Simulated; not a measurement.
# Fermi surface of HfN (space group P6_3/mmc, No. 194)

```
CELL_PARAMETERS angstrom
3.13391 0.00000 0.00000
-1.56695 2.71404 0.00000
0.00000 0.00000 5.41677
ATOMIC_POSITIONS crystal
Hf 0.66667 0.33333 0.75000
Hf 0.33333 0.66667 0.25000
N 0.00000 0.00000 0.00000
N 0.00000 0.00000 0.50000
```

Method: DFT PBE, scalar-relativistic, plane waves, PAW; levels and slopes on a dense k mesh at the converged density. No spin polarisation. Mesh 36×36×16, interpolated with the band slopes. Unrelaxed database geometry (residual pressure 6 GPa). The cell comes from a database of computed structures, not from a measurement.

Part 1: The sheets

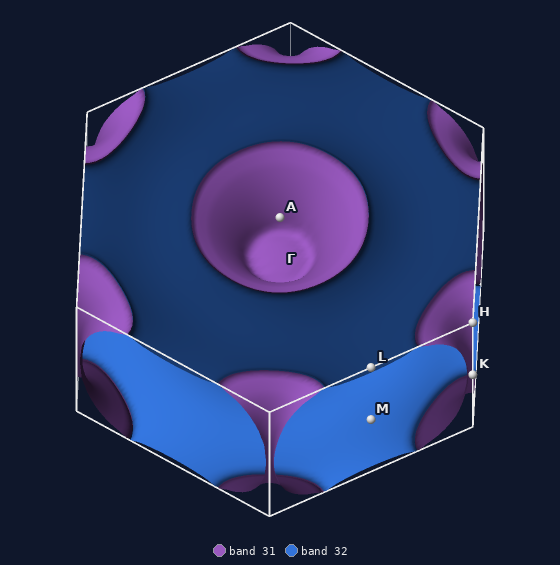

Fermi surface of this crystal. Each colour is one band. The brighter face of a sheet looks towards empty states.

> Summarise the topology of this Fermi surface.

Two bands cross the Fermi level.

Band 31: one hole pocket centred at A (6.0 % of the zone) and two open hole tubes parallel to Γ–A.
Band 32: one electron pocket in a ring or shell around Γ (0.82 % of the zone) and an open sheet between a empty part that runs through the repeated zones in all directions and a filled one that does so in two.
A pocket cut by a face of the zone is counted once with the part on the opposite face.

> How large are the density of states and the plasma frequency?

The density of states at the Fermi level is 0.91 states/eV per primitive cell. The intraband plasma frequencies along the cartesian axes x, y and z of the cell as given are 3.6, 3.6 and 6.3 eV.

Part 2: Weight on the atoms

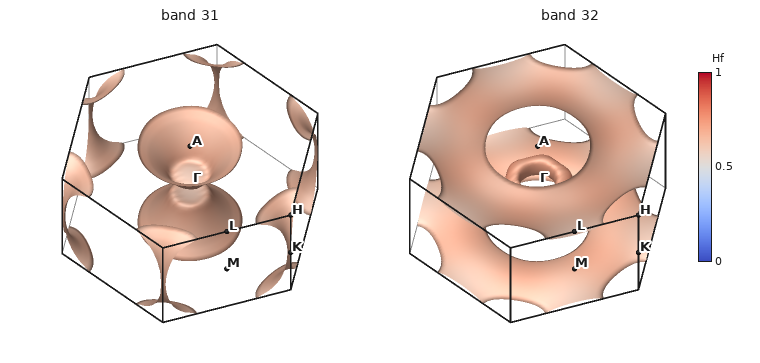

Fermi surface of this crystal, coloured by the weight of the states on Hf (Voronoi cells).

> How much Hf character do the sheets have, and what else?

Band 31: Hf (65 %) and N (35 %). Band 32: Hf (66 %) and N (34 %).

Part 3: Cuts and bands

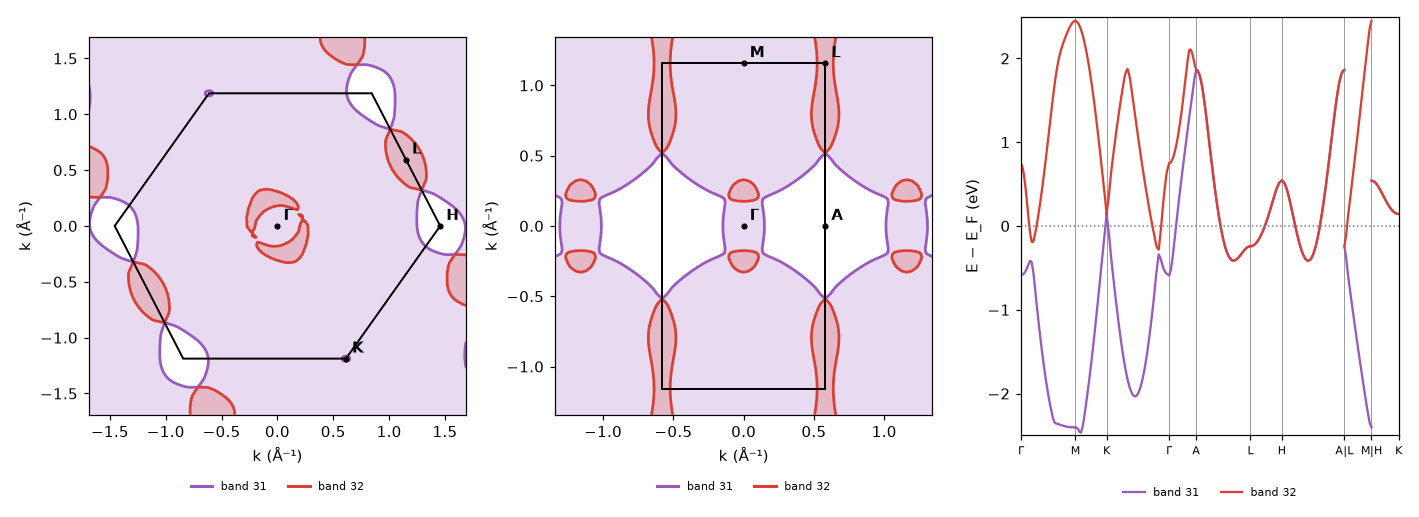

This crystal: cuts through the Fermi surface in the plane through Γ, H and L and the plane through Γ, A and M, filled states shaded, and the bands that cross the Fermi level.

> Give each band's level at the labelled points, in eV from the Fermi level.

```json
{"band": "band 31", "Γ": "−0.59", "A": "+1.86", "K": "+0.14", "H": "+0.54", "M": "−2.40", "L": "−0.24"}
{"band": "band 32", "Γ": "+0.75", "A": "+1.86", "K": "+0.14", "H": "+0.54", "M": "+2.45", "L": "−0.24"}
```

Negative values are filled states.

Spin-orbit coupling is left out; with Hf it can split, shift or remove sheets. Necks and pockets thinner than about two mesh steps aren't resolved, so separate pockets may in truth be joined.

The run behind this (4 atoms in its input) took 1.7 min (wall time) on one thread of Arm Neoverse V2, with a peak memory of 1 GiB. Command: `dft run input.yaml --threads 1 --pin off --max-ram 3072MiB --backend cpu --events-out ev --progress --plain --runs-dir out`. The host was shared, and the program was a development build.
